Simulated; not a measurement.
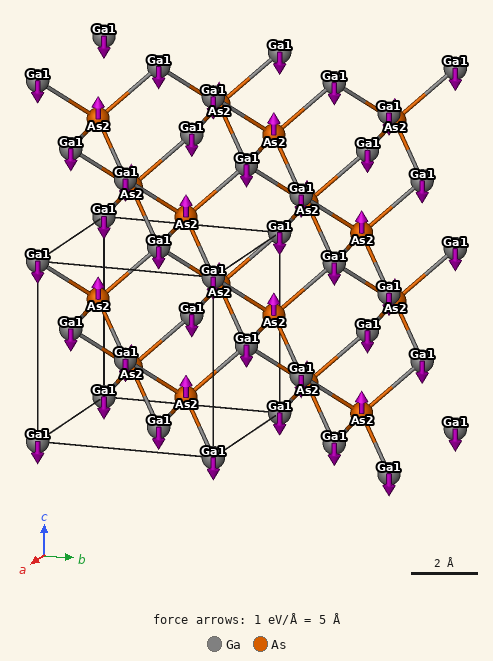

A changed version of crystalline GaAs (built on the GaAs-type type), with the computed forces as purple arrows. Besides, the cell is strained by +1.0 % along [1 −1 0], −1.0 % along [1 1 0], none along the third axis (volume 0.0 %). A ball-and-stick model of the conventional cell (4 times the calculation's cell), repeated 1 × 2 × 2 with one cell outlined, seen slightly off an axis. Lengths and directions refer to the drawn axes.

Level of theory: DFT PBEsol, scalar-relativistic, plane waves, PAW. Settings: plane-wave cutoff 420 eV; k-point mesh 10 × 10 × 10; occupations gaussian; smearing width 0.05 eV; no spin polarisation.

Q: How do the forces relate to the distortion?

A: The atoms keep their fractional coordinates. No relaxation follows. Energy change: +2.1 meV per atom. The pressure goes from 0.0 to 0.0 GPa. The principal stresses (compression positive) are 1.6 GPa along [1 1 0], −1.5 GPa along [1 −1 0], none along the third axis. The largest forces, 0.14 eV/Å, act on Ga1 and As2; on As2 it points along +c. The gap on the k-mesh: 0.42 eV before, 0.39 eV after. Near-neighbour distances before and after: As–Ga 2.450 → 2.434 to 2.467 Å. The space group (tolerance 0.01 Å) goes from F-43m (No. 216) to Imm2 (No. 44).

Wall-clock times with 2 atoms in the input: PBEsol single point, 5.1 s; PBEsol elastic-constant run, 44 s. They ran on 4 threads (processor not recorded). This isn't a like-for-like benchmark. The program was a development build.
